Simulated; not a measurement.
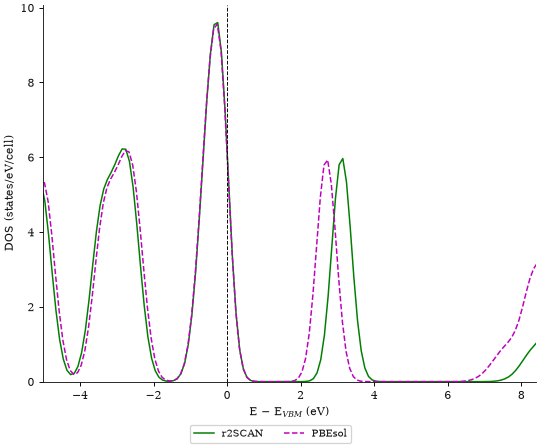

Total densities of states of Cl, space group Cmce, 4 atoms in the primitive cell (a = 3.87 Å, b = 3.87 Å, c = 8.21 Å, α = 90.00°, β = 90.00°, γ = 71.16°), by two methods on the same cell. The DOS curves are built from the levels of the k mesh with Gaussians 0.55 eV wide, which also blur the band edges; ripples of that width can come from the mesh. Each is counted from its own valence-band top.

> What changes from one method to the other?

r2SCAN gives a gap of 2.84 eV and PBEsol gives a gap of 2.41 eV.

Settings. r2SCAN: built-in PAW, no spin polarisation, no spin-orbit coupling, 7×7×4 k mesh, 500 eV cutoff, Fermi-Dirac smearing of 0.05 eV. PBEsol: built-in PAW, no spin polarisation, no spin-orbit coupling, 7×7×4 k mesh, 420 eV cutoff, Fermi-Dirac smearing of 0.05 eV.

Gaps are the smallest over all k points computed. The PAW data sets were made with another functional. LDA, GGA and most meta-GGA functionals understate gaps.

Wall-clock times with 4 atoms in the input: PBEsol band structure, 25 s on one thread of Intel Xeon at 2.3 GHz; r2SCAN band structure, 34 s on 2 threads of Intel Xeon at 2.5 GHz (Skylake/Cascade Lake). The times give a sense of scale, and aren't a controlled comparison. The hosts were shared, and the program was a development build.
